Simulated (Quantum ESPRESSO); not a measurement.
Phonon calculation of HfS$_{2}$ (part 1 of 2)

The run: phonon calculation of HfS$_{2}$ (3 atoms in the cell). Method and program: Kohn-Sham DFT of a periodic cell, PBE with D2, PseudoDojo 0.4.1 SR PBE standard, no spin polarisation (Quantum ESPRESSO 7.5).

The structure derives from a Materials Project entry.

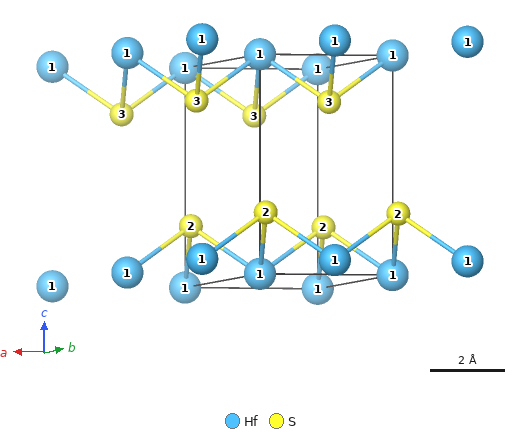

Figure 1. The input geometry (ball-and-stick view of the cell of the calculation, repeated 2 × 2 × 1, seen at an oblique angle; atoms are numbered from 1 in the order of the input). Near neighbours in the crystal (not all of them lie inside the picture): Hf has 6 S at 2.54 Å; S has 3 Hf at 2.54 Å.

## Key numbers

- outcome: converged
- space group (tolerance 0.01 Å): P-3m1 (164)
- electrons treated: 24
- free energy: −2141.8828 eV
- Fermi energy: 8.320 eV
- gap on the k-point mesh: 1.14 eV
- pressure: 0.00 GPa
- final volume: 64.84 Å³
- largest force (length of the vector) at the end: under 0.001 eV/Å
- final cell: a = 3.639 Å, b = 3.639 Å, c = 5.653 Å, α = 90.00°, β = 90.00°, γ = 120.00°
- ε∞ (xx, yy, zz): 12.00, 12.00, 5.84
- Born charges (mean of the diagonal): Hf1 (5.43 e); S2, S3 (−2.83 e)
- hardware: 1 thread of Arm Neoverse V1, 24 GiB of memory available, shared host
- wall time: 18 min
- peak memory: 0.09 GiB

## Remarks

Also noted for this run: mesh may be thin for the dielectric tensor; SCF correction compared to forces is large. Points of doubt noted for this run: mesh may be thin for the dielectric tensor. Spin–orbit coupling is left out, which matters for Hf.

## Input file
```
&CONTROL
  calculation = 'scf'
  prefix = 'pwscf'
  outdir = './tmp'
  pseudo_dir = './pseudo'
  tprnfor = .true.
  tstress = .true.
  disk_io = 'low'
/
&SYSTEM
  ibrav = 0
  nat = 3
  ntyp = 2
  ecutwfc = 58
  nbnd = 19
  occupations = 'smearing'
  smearing = 'fd'
  degauss = 0.00367493
  vdw_corr = 'grimme-d2'
/
&ELECTRONS
  conv_thr = 6d-10
  electron_maxstep = 120
  mixing_beta = 0.5
/
ATOMIC_SPECIES
Hf   178.4900 Hf.upf
S     32.0600 S.upf
CELL_PARAMETERS angstrom
   3.6396641800    0.0000000000    0.0000000000
  -1.8198320900    3.1520416411    0.0000000000
   0.0000000000    0.0000000000    6.0555624700
ATOMIC_POSITIONS crystal
Hf     0.0000000000    0.0000000000    0.0000000000
S      0.3333333333    0.6666666667    0.2360479500
S      0.6666666667    0.3333333333    0.7639520500
K_POINTS automatic
6 6 4 0 0 1
```

## File relax.in
```
&CONTROL
  calculation = 'vc-relax'
  prefix = 'pwscf'
  outdir = './tmp'
  pseudo_dir = './pseudo'
  tprnfor = .true.
  tstress = .true.
  disk_io = 'low'
  nstep = 40
  forc_conv_thr = 0.0001
  etot_conv_thr = 1d-06
/
&SYSTEM
  ibrav = 0
  nat = 3
  ntyp = 2
  ecutwfc = 58
  nbnd = 19
  occupations = 'smearing'
  smearing = 'fd'
  degauss = 0.00367493
  vdw_corr = 'grimme-d2'
/
&ELECTRONS
  conv_thr = 6d-10
  electron_maxstep = 120
  mixing_beta = 0.5
/
&IONS
  ion_dynamics = 'bfgs'
/
&CELL
  cell_dynamics = 'bfgs'
  press = 0
  press_conv_thr = 0.2
/
ATOMIC_SPECIES
Hf   178.4900 Hf.upf
S     32.0600 S.upf
CELL_PARAMETERS angstrom
   3.6396641800    0.0000000000    0.0000000000
  -1.8198320900    3.1520416411    0.0000000000
   0.0000000000    0.0000000000    6.0555624700
ATOMIC_POSITIONS crystal
Hf     0.0000000000    0.0000000000    0.0000000000
S      0.3333333333    0.6666666667    0.2360479500
S      0.6666666667    0.3333333333    0.7639520500
K_POINTS automatic
6 6 4 0 0 1
```

## File scf2.in
```
&CONTROL
  calculation = 'scf'
  prefix = 'pwscf'
  outdir = './tmp'
  pseudo_dir = './pseudo'
  tprnfor = .true.
  tstress = .true.
  disk_io = 'low'
/
&SYSTEM
  ibrav = 0
  nat = 3
  ntyp = 2
  ecutwfc = 58
  nbnd = 19
  occupations = 'fixed'
  vdw_corr = 'grimme-d2'
/
&ELECTRONS
  conv_thr = 1d-13
  electron_maxstep = 120
  mixing_beta = 0.5
  startingpot = 'file'
  startingwfc = 'file'
/
ATOMIC_SPECIES
Hf   178.4900 Hf.upf
S     32.0600 S.upf
CELL_PARAMETERS angstrom
   3.6392324577    0.0000000000    0.0000000000
  -1.8196162288    3.1516677586    0.0000000000
   0.0000000000    0.0000000000    5.6529335119
ATOMIC_POSITIONS crystal
Hf     0.0000000000    0.0000000000    0.0000000000
S      0.3333333333    0.6666666667    0.2540368854
S      0.6666666667    0.3333333333    0.7459631146
K_POINTS automatic
6 6 4 0 0 1
```

## File ph.in
```
phonons of HfS2
&INPUTPH
  prefix = 'pwscf'
  outdir = './tmp'
  tr2_ph = 1d-16
  fildyn = 'dyn'
  niter_ph = 60
  alpha_mix(1) = 0.7
  epsil = .true.
/
0.0000000000 0.0000000000 0.0000000000
```

## File dynmat.in
```
&INPUT
  fildyn = 'dyn'
  asr = 'crystal'
  lperm = .true.
  filout = 'dynmat.eig'
/
```

## File dynmat_lo.in
```
&INPUT
  fildyn = 'dyn'
  asr = 'crystal'
  filout = 'dynmat_lo.eig'
  q(1) = 0
  q(2) = 0
  q(3) = 1
/
```

Command:
```bash
OMP_NUM_THREADS=1 pw.x -in pw.in > pw.out
OMP_NUM_THREADS=1 pw.x -in relax.in > relax.out
OMP_NUM_THREADS=1 pw.x -in scf2.in > scf2.out
OMP_NUM_THREADS=1 ph.x -in ph.in > ph.out
OMP_NUM_THREADS=1 dynmat.x -in dynmat.in > dynmat.out
OMP_NUM_THREADS=1 dynmat.x -in dynmat_lo.in > dynmat_lo.out
```

## Log
```
This program is part of the open-source Quantum ESPRESSO suite
     for quantum simulation of materials; please cite
         "P. Giannozzi et al., J. Phys.:Condens. Matter 21 395502 (2009);
         "P. Giannozzi et al., J. Phys.:Condens. Matter 29 465901 (2017);
         "P. Giannozzi et al., J. Chem. Phys. 152 154105 (2020);
          URL
     in publications or presentations arising from this work. More details at

     Message from routine setup:
     using ibrav=0 with symmetry is DISCOURAGED, use correct ibrav instead

     G-vector sticks info
     --------------------
     sticks:   dense  smooth     PW     G-vecs:    dense   smooth      PW
     Sum         757     757    223                27991    27991    4453

     Using Slab Decomposition

     bravais-lattice index     =            0
     lattice parameter (alat)  =       6.8780  a.u.
     unit-cell volume          =     468.8181 (a.u.)^3
     number of atoms/cell      =            3
     number of atomic types    =            2
     number of electrons       =        24.00
     number of Kohn-Sham states=           19
     kinetic-energy cutoff     =      58.0000  Ry
     charge density cutoff     =     232.0000  Ry
     scf convergence threshold =      6.0E-10
     mixing beta               =       0.5000
     number of iterations used =            8  plain     mixing
     Exchange-correlation= PBE
                           (   1   4   3   4   0   0   0)

     celldm(1)=   6.877968  celldm(2)=   0.000000  celldm(3)=   0.000000
     celldm(4)=   0.000000  celldm(5)=   0.000000  celldm(6)=   0.000000

     crystal axes: (cart. coord. in units of alat)
               a(1) = (   1.000000   0.000000   0.000000 )
               a(2) = (  -0.500000   0.866025   0.000000 )
               a(3) = (   0.000000   0.000000   1.663770 )

     reciprocal axes: (cart. coord. in units 2 pi/alat)
               b(1) = (  1.000000  0.577350 -0.000000 )
               b(2) = (  0.000000  1.154701  0.000000 )
               b(3) = (  0.000000 -0.000000  0.601045 )

     PseudoPot. # 1 for Hf read from file:
     Hf.upf
     Pseudo is Norm-conserving + core correction, Zval = 12.0
     Generated using ONCVPSP code by D. R. Hamann
     Using radial grid of 1656 points,  8 beta functions with:
                l(1) =   0
                l(2) =   0
                l(3) =   1
                l(4) =   1
                l(5) =   2
                l(6) =   2
                l(7) =   3
                l(8) =   3

     PseudoPot. # 2 for S  read from file:
     S.upf
     Pseudo is Norm-conserving + core correction, Zval =  6.0
     Generated using ONCVPSP code by D. R. Hamann
     Using radial grid of 1146 points,  6 beta functions with:
                l(1) =   0
                l(2) =   0
                l(3) =   1
                l(4) =   1
                l(5) =   2
                l(6) =   2

     atomic species   valence    mass     pseudopotential
     Hf               12.00   178.49000     Hf( 1.00)
     S                 6.00    32.06000     S ( 1.00)

     12 Sym. Ops., with inversion, found

   Cartesian axes

     site n.     atom                  positions (alat units)
         1        Hf     tau(   1) = (   0.0000000   0.0000000   0.0000000  )
         2        S      tau(   2) = (  -0.0000000   0.5773503   0.3927294  )
         3        S      tau(   3) = (   0.5000000   0.2886751   1.2710402  )

     -------------------------------------------------
     Parameters for Dispersion (Grimme-D2) Correction:
     -------------------------------------------------
       atom      VdW radius       C_6

        Hf         3.378       3646.454
        S          3.180        193.230

     number of k points=    20  Fermi-Dirac smearing, width (Ry)=  0.0037
                       cart. coord. in units 2pi/alat
        k(    1) = (   0.0000000   0.0000000   0.0751306), wk =   0.0277778
        k(    2) = (   0.0000000   0.0000000   0.2253918), wk =   0.0277778
        k(    3) = (   0.0000000   0.1924501   0.0751306), wk =   0.0833333
        k(    4) = (   0.0000000   0.1924501   0.2253918), wk =   0.0833333
        k(    5) = (   0.0000000   0.3849002   0.0751306), wk =   0.0833333
        k(    6) = (   0.0000000   0.3849002   0.2253918), wk =   0.0833333
        k(    7) = (   0.0000000  -0.5773503   0.0751306), wk =   0.0833333
        k(    8) = (   0.0000000  -0.5773503   0.2253918), wk =   0.0833333
        k(    9) = (   0.1666667   0.2886751   0.0751306), wk =   0.1666667
        k(   10) = (   0.1666667   0.2886751   0.2253918), wk =   0.1666667
        k(   11) = (   0.1666667   0.4811252   0.0751306), wk =   0.1666667
        k(   12) = (   0.1666667   0.4811252   0.2253918), wk =   0.1666667
        k(   13) = (   0.3333333   0.5773503   0.0751306), wk =   0.0555556
        k(   14) = (   0.3333333   0.5773503   0.2253918), wk =   0.0555556
        k(   15) = (   0.0000000   0.1924501  -0.0751306), wk =   0.0833333
        k(   16) = (   0.0000000   0.1924501  -0.2253918), wk =   0.0833333
        k(   17) = (   0.0000000   0.3849002  -0.0751306), wk =   0.0833333
        k(   18) = (   0.0000000   0.3849002  -0.2253918), wk =   0.0833333
        k(   19) = (  -0.1666667   0.4811252  -0.0751306), wk =   0.1666667
        k(   20) = (  -0.1666667   0.4811252  -0.2253918), wk =   0.1666667

     Dense  grid:    27991 G-vectors     FFT dimensions: (  36,  36,  60)

     Initial potential from superposition of free atoms

     starting charge      23.9981, renormalised to      24.0000
     Starting wfcs are   18 randomized atomic wfcs +    1 random wfcs

     Self-consistent Calculation

     iteration #  1     ecut=    58.00 Ry     beta= 0.50
     Davidson diagonalization with overlap
     ethr =  1.00E-02,  avg # of iterations =  5.0

     Threshold (ethr) on eigenvalues was too large:
     Diagonalizing with lowered threshold

     Davidson diagonalization with overlap
     ethr =  8.97E-04,  avg # of iterations =  1.1

     total energy              =    -157.36881578 Ry
     estimated scf accuracy    <       0.21367914 Ry

     iteration #  2     ecut=    58.00 Ry     beta= 0.50
     Davidson diagonalization with overlap
     ethr =  8.90E-04,  avg # of iterations =  2.0

     total energy              =    -157.40357017 Ry
     estimated scf accuracy    <       0.06528588 Ry

     iteration #  3     ecut=    58.00 Ry     beta= 0.50
     Davidson diagonalization with overlap
     ethr =  2.72E-04,  avg # of iterations =  2.5

     total energy              =    -157.42041845 Ry
     estimated scf accuracy    <       0.01364561 Ry

     iteration #  4     ecut=    58.00 Ry     beta= 0.50
     Davidson diagonalization with overlap
     ethr =  5.69E-05,  avg # of iterations =  2.5

     total energy              =    -157.42232880 Ry
     estimated scf accuracy    <       0.00083716 Ry

     iteration #  5     ecut=    58.00 Ry     beta= 0.50
     Davidson diagonalization with overlap
     ethr =  3.49E-06,  avg # of iterations =  5.6

     total energy              =    -157.42240551 Ry
     estimated scf accuracy    <       0.00010112 Ry

     iteration #  6     ecut=    58.00 Ry     beta= 0.50
     Davidson diagonalization with overlap
     ethr =  4.21E-07,  avg # of iterations =  2.2

     total energy              =    -157.42242919 Ry
     estimated scf accuracy    <       0.00000077 Ry

     iteration #  7     ecut=    58.00 Ry     beta= 0.50
     Davidson diagonalization with overlap
     ethr =  3.21E-09,  avg # of iterations =  4.0

     total energy              =    -157.42242967 Ry
     estimated scf accuracy    <       0.00000078 Ry

     iteration #  8     ecut=    58.00 Ry     beta= 0.50
     Davidson diagonalization with overlap
     ethr =  3.21E-09,  avg # of iterations =  2.0

     total energy              =    -157.42242988 Ry
     estimated scf accuracy    <       0.00000006 Ry

     iteration #  9     ecut=    58.00 Ry     beta= 0.50
     Davidson diagonalization with overlap
     ethr =  2.64E-10,  avg # of iterations =  2.0

     total energy              =    -157.42242988 Ry
     estimated scf accuracy    <          7.3E-09 Ry

     iteration # 10     ecut=    58.00 Ry     beta= 0.50
     Davidson diagonalization with overlap
     ethr =  3.04E-11,  avg # of iterations =  2.0

     End of self-consistent calculation

          k = 0.0000 0.0000 0.0751 (  3489 PWs)   bands (ev):

   -55.2838 -23.9300 -23.8190 -23.8190  -6.2479  -4.6515   2.2852   3.9747
     3.9747   6.4353   6.6682   6.6682   8.7577   8.7577   9.5073  12.3496
    12.3496  12.4263  12.6838

          k = 0.0000 0.0000 0.2254 (  3544 PWs)   bands (ev):

   -55.2838 -23.9301 -23.8190 -23.8190  -6.1363  -4.8445   2.8979   3.9929
     3.9929   5.3812   6.6057   6.6057   8.7366   8.7366   9.6747  12.5706
    12.5706  12.8726  13.7046

          k = 0.0000 0.1925 0.0751 (  3509 PWs)   bands (ev):

   -55.2822 -23.9208 -23.8671 -23.8298  -5.9424  -4.6893   2.5992   3.6786
     4.1131   5.0814   6.1170   6.6171   8.6537   9.5137  10.0195  11.7745
    12.1879  13.5717  14.2641
```
